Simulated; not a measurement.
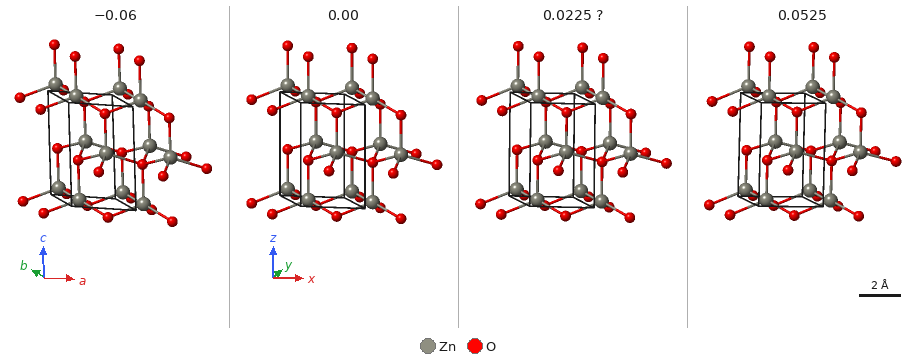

A scan of crystalline ZnO (P6_3mc): the cell is strained in shear in the xz plane, with the atoms kept at their fractional coordinates. x, y and z are the Cartesian axes of the input. A ball-and-stick model of the cell of the calculation, repeated 2 × 2 × 1 with one cell outlined, seen slightly off an axis.

Theory: DFT PBE, scalar-relativistic, plane waves, PAW. (plane-wave cutoff 420 eV; k-point mesh 12 × 12 × 6; occupations gaussian; smearing width 0.05 eV; no spin polarisation). Energies (free energies at the smearing named) are counted from the cell as listed in its source, which wasn't relaxed.

```json
{"engineering shear strain": "−0.0600", "E − E(ref) (meV/atom)": "7.41"}
{"engineering shear strain": "−0.0300", "E − E(ref) (meV/atom)": "1.88"}
{"engineering shear strain": "0.0000", "E − E(ref) (meV/atom)": "0.00"}
{"engineering shear strain": "0.0075", "E − E(ref) (meV/atom)": "0.14"}
{"engineering shear strain": "0.0150", "E − E(ref) (meV/atom)": "0.49"}
{"engineering shear strain": "0.0225", "E − E(ref) (meV/atom)": "?"}
{"engineering shear strain": "0.0375", "E − E(ref) (meV/atom)": "2.92"}
{"engineering shear strain": "0.0450", "E − E(ref) (meV/atom)": "4.17"}
{"engineering shear strain": "0.0525", "E − E(ref) (meV/atom)": "5.68"}
```

### Estimate the missing energy from the other rows, and compare with the calculation.

A straight line between the two neighbours gives 1.30 meV/atom. A cubic through the four nearest rows (0.0075, 0.0150, 0.0375, 0.0450) gives, with Lagrange weights, (−0.3000)(0.14) + (1.0000)(0.49) + (0.5000)(2.92) + (−0.2000)(4.17) = 1.07 meV/atom. The calculation gives 1.07 meV/atom, so the cubic is right to the digits shown and the straight line 0.23 meV/atom too high, as the curve bends upwards here.

The whole profile:

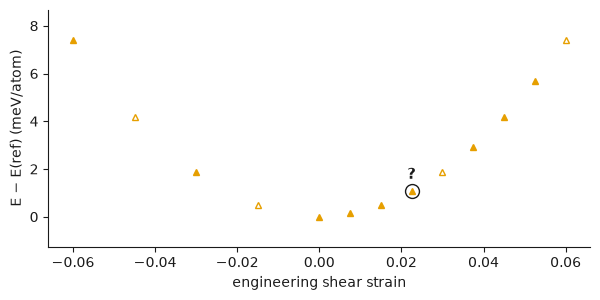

Run times: 9 of the runs behind this (PBE single point; inputs of 4 atoms) took 9.7 to 33 s of wall time each (median 27 s), on one thread of AMD EPYC 7R43 (Zen 3). Launch command: `dft run input.yaml --threads 1 --pin off --max-ram 2560MiB --backend cpu --events-out ev --progress --plain --runs-dir out`. The hosts were shared with other jobs. The program was a development build.
